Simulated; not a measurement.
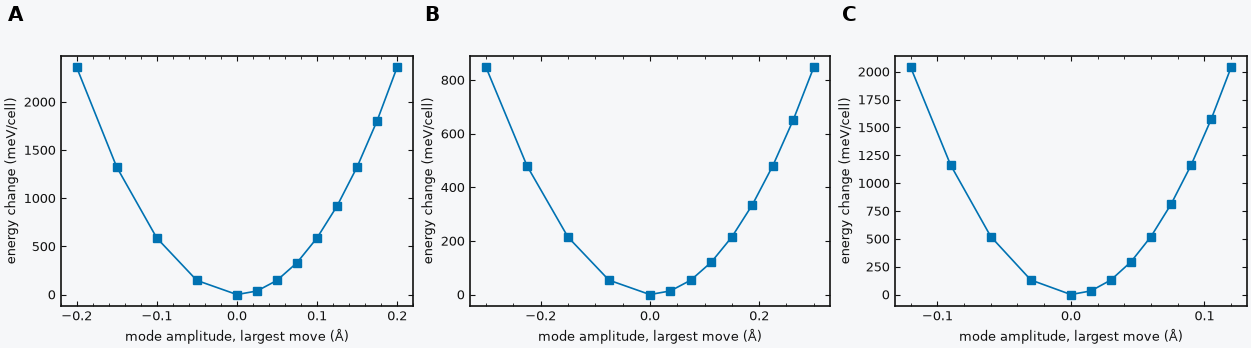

Each panel shows the energy change against mode amplitude for one of these solids: C, Fd-3m (No. 227), 5.6 Å³/atom; Ga₂O₃, R-3c (No. 167), 9.6 Å³/atom; ZnSe, F-43m (No. 216), 22.8 Å³/atom.

Calculation: a normal mode of the cell frozen into a crystal at growing amplitude, by plane-wave density functional theory with PAW datasets, free energies less that of the undisturbed cell; scalar-relativistic. Level: r2SCAN, no spin polarisation.

Match the panels to the solids.

A is Ga₂O₃ (energy change from 0.0 meV/cell to 2359.6 meV/cell); B is ZnSe (energy change from 0.0 meV/cell to 847.6 meV/cell); C is C (energy change from 0.0 meV/cell to 2040.3 meV/cell).

For ZnSe, limits of the calculation: reference crystal is not relaxed.

Cost: 27 of the runs behind this (r2SCAN single point; inputs of 4 to 10 atoms) took 5.4 to 22 s of wall time each (median 14 s), on 2 threads of virtual AMD Turin (Zen 5). The hosts were shared, so the times are rough. The program was a development build.
